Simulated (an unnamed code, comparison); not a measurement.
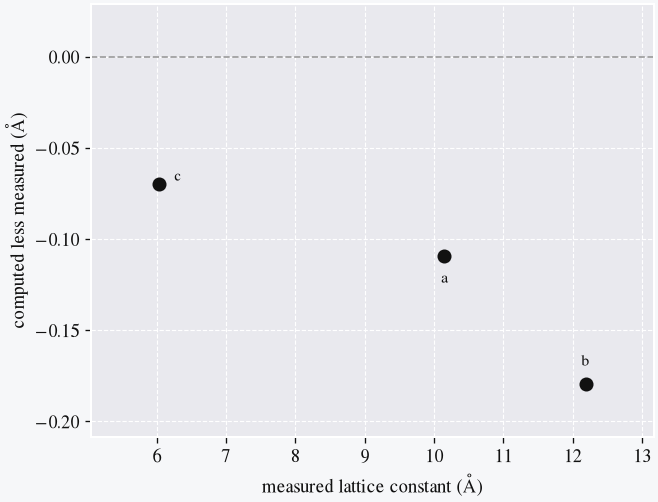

The picture above shows the comparison of calculated and measured values of the lattice constant for La₂Rh₃Ge₅ (U2Co3Si5-type orthorhombic), space group Ibam (No. 72). The deviations are plotted against the measured values.

Method: density functional and related methods for the ideal system with static nuclei, beside a published experiment (unnamed code).

method LDA; wave cutoff 420 eV; k mesh 8x8x8.

The measurement: powder XRD; powder.

How well does the calculation follow the measurement?

The mean deviation, computed less measured, is −0.12 Å and the mean absolute deviation 0.12 Å; every computed value is too low.

Which value is missed most?

The largest miss is that of b: 12.01 computed against 12.19 Å measured.

Notes kept with the whole set of runs made for this paper; some concern runs or levels that aren't shown here:
- Cells, moduli and phonons were computed without spin-orbit coupling.
- Plain PBE (with or without D3, U or spin-orbit coupling) is not among the levels shown.
- r2SCAN is not among the levels shown.

Cost: 4 of the runs behind this (unnamed code; inputs of 20 atoms) needed 8.8 s to 14 min of wall time each, on 8 threads of Intel Xeon at 2.5 GHz (Skylake/Cascade Lake) or virtual AMD Turin (Zen 5). The hosts were shared, and the unnamed code was a development build.
